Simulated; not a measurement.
# AgI: one change and its effect

System: AgI (P6₃mc, 4 atoms in the cell).
Method of the first run: Kohn-Sham DFT of a periodic cell, PBEsol, all-electron LAPW, scalar-relativistic, no spin polarisation.

The structure derives from an entry of the Crystallography Open Database. Text and figures count atoms from 1; the logs count them from 0 in places.

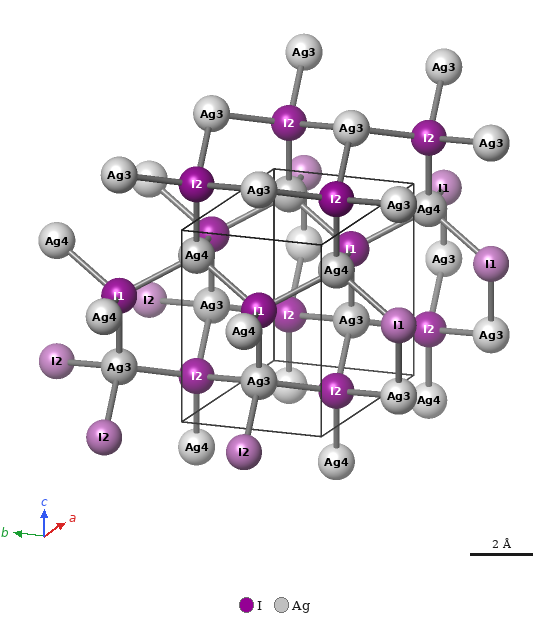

Figure 1. The structure (ball-and-stick view of the cell of the calculation, repeated 2 × 2 × 1, seen at an oblique angle; neighbours outside the cell are drawn fainter; atoms are numbered from 1 in the order of the input). An atom can appear more than once, as a periodic image.

The input, the first run:
```yaml
crystal:
  lattice:
    - [4.59, 0.0, 0.0]
    - [-2.295, 3.9750566034, 0.0]
    - [0.0, 0.0, 7.52]
  atoms:
    - { symbol: I, position: [0.3333333333, 0.6666666667, 0.5] }
    - { symbol: I, position: [0.6666666667, 0.3333333333, 0.0] }
    - { symbol: Ag, position: [0.3333333333, 0.6666666667, 0.13] }
    - { symbol: Ag, position: [0.6666666667, 0.3333333333, 0.63] }
kpoints:
  mp_grid: { grid: [7, 7, 4] }
scf:
  occupations: { method: fermi_dirac, width: 0.05 }
hamiltonian:
  xc: pbesol
  pseudopotentials: { kind: all_electron, lapw: { basis_error: 0.002 } }
output:
  forces: true
  stress: true
  eigenvalues: true
```

Command:
```bash
dft run input.yaml --threads 2 --pin off --max-ram 6144MiB --backend cpu --events-out ev --progress --plain --runs-dir out
```

Hardware: 2 threads of Arm Neoverse V2, 112 GiB of memory available, shared host.

Output, shortened to warnings, some set-up lines, iterations and results (the first run):
```
Basis set: ecut = 235.92003616862343 eV, 1099 PW (Γ), exchange–correlation at level 2
Symmetry: 12 space group operations
k-points: 24 of 196 (time reversal used)
Initial density: superposition of atomic densities (chi_scale 0.1, normalization cell, long waves kept (reshape's long-wave potential 0.00 eV rms))
[...]
SCF iter   1: F=—  HF=-676299.557703 eV  |F-HF|=—  |Δ(HF+E_count)|=         —  Δρ=1.12e-2  dr2=2.34e-1  ethr=2.61e-4  ⟨swp⟩=3.0  Hψ=8449  notcnv=0
SCF iter   2: F=—  HF=-676299.396691 eV  |F-HF|=—  |Δ(HF+E_count)|=   1.61e-1  Δρ=4.89e-3  dr2=3.69e-2  ethr=2.61e-4  ⟨swp⟩=3.0  Hψ=4114  notcnv=0
SCF iter   3: F=—  HF=-676299.360345 eV  |F-HF|=—  |Δ(HF+E_count)|=   3.63e-2  Δρ=4.15e-3  dr2=3.02e-2  ethr=4.19e-5  ⟨swp⟩=2.9  Hψ=3721  notcnv=0
SCF iter   4: F=—  HF=-676299.355467 eV  |F-HF|=—  |Δ(HF+E_count)|=   4.88e-3  Δρ=1.23e-3  dr2=3.12e-3  ethr=3.43e-5  ⟨swp⟩=2.0  Hψ=3650  notcnv=0  defer=1
SCF iter   5: F=—  HF=-676299.355960 eV  |F-HF|=—  |Δ(HF+E_count)|=   4.93e-4  Δρ=2.22e-4  dr2=1.77e-4  ethr=2.02e-7  ⟨swp⟩=2.0  Hψ=6243  notcnv=0
SCF iter   6: F=—  HF=-676299.356069 eV  |F-HF|=—  |Δ(HF+E_count)|=   1.10e-4  Δρ=1.13e-4  dr2=3.29e-5  ethr=2.01e-7  ⟨swp⟩=3.0  Hψ=3739  notcnv=0
SCF iter   7: F=—  HF=-676299.356146 eV  |F-HF|=—  |Δ(HF+E_count)|=   7.71e-5  Δρ=4.67e-5  dr2=7.23e-6  ethr=3.74e-8  ⟨swp⟩=3.0  Hψ=3887  notcnv=0
SCF iter   8: F=—  HF=-676299.356169 eV  |F-HF|=—  |Δ(HF+E_count)|=   2.25e-5  Δρ=1.24e-5  dr2=4.76e-7  ethr=8.22e-9  ⟨swp⟩=3.0  Hψ=4027  notcnv=0
SCF iter   9: F=-676299.356170 eV  HF=-676299.356169 eV  |F-HF|=1.50e-8  |Δ(HF+E_count)|=   7.67e-7  Δρ=3.68e-6  dr2=3.43e-8  ethr=5.41e-10  ⟨swp⟩=3.0  Hψ=3981  notcnv=0
SCF 1 converged in 9 iterations: F = -676299.356170 eV  dr2 = 3.43e-8
SCF converged after 9 iterations
Free energy (F): -676299.356170 eV
Harris-Foulkes:  -676299.356169 eV  (|F-HF|=1.50e-8)
Internal energy: -676299.356169 eV  (E = F + TS)
E sigma→0 (E₀):  -676299.356169 eV
Entropy (-TS):   -0.000000 eV (-0.000 meV/atom)
Fermi energy:    8.597823 eV
--- Per-component energies (eV) ---
  E_band       = -3509.963098
  E_kinetic    = 712011.591134
  E_xc         = -17712.285380
  E_electrostatic = -1370598.661923  (all electrons and nuclei)
  E_smearing   = -0.000000  (= −TS)
  E_closure    = 0.000000  (closes the sum)
  E_atoms      = -676288.522541  (free atoms, spherical and without spin; not in F)
  Σ components = -676299.356170   (vs F -676299.356170, Δ=0.00e0)
  Basis errors (estimates in eV, not in F): energy 8.1e-4 per atom: plane waves 7.8e-4 (4.6e-4 summed), levels above the bands 2.1e-68, relativity 3.2e-8, radial functions 3.2e-5, core shells 9.6e-7; eigenvalues (radial functions only) 1.3e-6; not estimated: angular momenta, meshes, grids; target …
--- Forces (eV/Å), atoms counted from 1 ---
  atom   1  I     -0.00000000     0.00000000     0.07933924
  atom   2  I      0.00000000    -0.00000000     0.07933924
  atom   3  Ag    -0.00000000     0.00000000    -0.07934076
  atom   4  Ag     0.00000000    -0.00000000    -0.07934076
  max |Σ_I F_I| component: 3.03e-6 eV/Å
--- Stress (GPa, compression-positive) ---
       -0.846917       0.000000      -0.000000
        0.000000      -0.846917       0.000000
       -0.000000       0.000000      -0.381677
  P = ⅓ Tr σ = -0.6918 GPa (-6.918 kbar)
```

The input of the second run differs as follows (lines with − go, lines with + come):
```diff
-  xc: pbesol
+  xc: lda
```

How does the second run compare with the first run?

The total energies belong to different methods, so their difference says nothing on which is more stable or more accurate. The gap on the mesh goes from 1.24 to 1.09 eV. The pressure goes from −0.69 to −2.39 GPa. The functional changes from PBEsol to LDA. Along LDA, PBEsol, PBE and RPBE the binding weakens and the preferred volume grows, so the same cell is under more pressure with the later ones. The number of SCF iterations is the same.

Output, shortened to warnings, some set-up lines, iterations and results (the second run):
```
Basis set: ecut = 235.98289361305305 eV, 1099 PW (Γ), exchange–correlation at level 2
Symmetry: 12 space group operations
k-points: 24 of 196 (time reversal used)
Initial density: superposition of atomic densities (chi_scale 0.1, normalization cell, long waves kept (reshape's long-wave potential 0.00 eV rms))
[...]
SCF iter   1: F=—  HF=-676018.821577 eV  |F-HF|=—  |Δ(HF+E_count)|=         —  Δρ=1.09e-2  dr2=2.05e-1  ethr=2.29e-4  ⟨swp⟩=3.1  Hψ=8485  notcnv=0
SCF iter   2: F=—  HF=-676018.663599 eV  |F-HF|=—  |Δ(HF+E_count)|=   1.58e-1  Δρ=4.83e-3  dr2=3.48e-2  ethr=2.29e-4  ⟨swp⟩=3.0  Hψ=4143  notcnv=0
SCF iter   3: F=—  HF=-676018.622417 eV  |F-HF|=—  |Δ(HF+E_count)|=   4.12e-2  Δρ=4.07e-3  dr2=2.73e-2  ethr=3.95e-5  ⟨swp⟩=3.0  Hψ=3738  notcnv=0
SCF iter   4: F=—  HF=-676018.614998 eV  |F-HF|=—  |Δ(HF+E_count)|=   7.42e-3  Δρ=1.13e-3  dr2=2.49e-3  ethr=2.84e-6  ⟨swp⟩=2.0  Hψ=6240  notcnv=0
SCF iter   5: F=—  HF=-676018.614737 eV  |F-HF|=—  |Δ(HF+E_count)|=   2.62e-4  Δρ=2.05e-4  dr2=1.45e-4  ethr=2.83e-6  ⟨swp⟩=2.0  Hψ=3648  notcnv=0
SCF iter   6: F=—  HF=-676018.614711 eV  |F-HF|=—  |Δ(HF+E_count)|=   2.50e-5  Δρ=9.88e-5  dr2=2.11e-5  ethr=1.65e-7  ⟨swp⟩=2.0  Hψ=3648  notcnv=0
SCF iter   7: F=—  HF=-676018.614724 eV  |F-HF|=—  |Δ(HF+E_count)|=   1.30e-5  Δρ=3.82e-5  dr2=4.18e-6  ethr=2.39e-8  ⟨swp⟩=2.0  Hψ=3649  notcnv=0
SCF iter   8: F=—  HF=-676018.614728 eV  |F-HF|=—  |Δ(HF+E_count)|=   3.89e-6  Δρ=8.13e-6  dr2=2.34e-7  ethr=4.75e-9  ⟨swp⟩=3.0  Hψ=3745  notcnv=0
SCF iter   9: F=-676018.614728 eV  HF=-676018.614728 eV  |F-HF|=9.08e-9  |Δ(HF+E_count)|=   1.37e-7  Δρ=3.00e-6  dr2=2.43e-8  ethr=2.66e-10  ⟨swp⟩=3.0  Hψ=3735  notcnv=0
SCF 1 converged in 9 iterations: F = -676018.614728 eV  dr2 = 2.43e-8
SCF converged after 9 iterations
Free energy (F): -676018.614728 eV
Harris-Foulkes:  -676018.614728 eV  (|F-HF|=9.08e-9)
Internal energy: -676018.614728 eV  (E = F + TS)
E sigma→0 (E₀):  -676018.614728 eV
Entropy (-TS):   -0.000000 eV (-0.000 meV/atom)
Fermi energy:    8.330362 eV
--- Per-component energies (eV) ---
  E_band       = -3522.845284
  E_kinetic    = 711579.011593
  E_xc         = -17427.608281
  E_electrostatic = -1370170.018040  (all electrons and nuclei)
  E_smearing   = -0.000000  (= −TS)
  E_closure    = 0.000000  (closes the sum)
  E_atoms      = -676006.475339  (free atoms, spherical and without spin; not in F)
  Σ components = -676018.614728   (vs F -676018.614728, Δ=0.00e0)
  Basis errors (estimates in eV, not in F): energy 8.0e-4 per atom: plane waves 7.7e-4 (4.6e-4 summed), levels above the bands 9.3e-69, relativity 6.4e-9, radial functions 3.2e-5, core shells 9.7e-7; eigenvalues (radial functions only) 1.3e-6; not estimated: angular momenta, meshes, grids; target …
--- Forces (eV/Å), atoms counted from 1 ---
  atom   1  I      0.00000000     0.00000000     0.07666556
  atom   2  I      0.00000000    -0.00000000     0.07666556
  atom   3  Ag    -0.00000000     0.00000000    -0.07667075
  atom   4  Ag     0.00000000    -0.00000000    -0.07667075
  max |Σ_I F_I| component: 1.04e-5 eV/Å
--- Stress (GPa, compression-positive) ---
       -2.513679       0.000000      -0.000000
        0.000000      -2.513679       0.000000
       -0.000000       0.000000      -2.131835
  P = ⅓ Tr σ = -2.3864 GPa (-23.864 kbar)
```

The two runs side by side:

| quantity | the first run | the second run |
| --- | --- | --- |
| outcome | converged | converged |
| free energy per atom (eV) | −169074.8390 | −169004.6537 |
| gap on the mesh (eV) | 1.24 | 1.09 |
| pressure (GPa) | −0.69 | −2.39 |
| largest force (eV/Å) | 0.079 | 0.077 |
| SCF iterations | 9 | 9 |
| irreducible k-points | 24 | 24 |
| plane waves at Γ | 1099 | 1099 |
| wall time (shared host) | 32 s | 31 s |
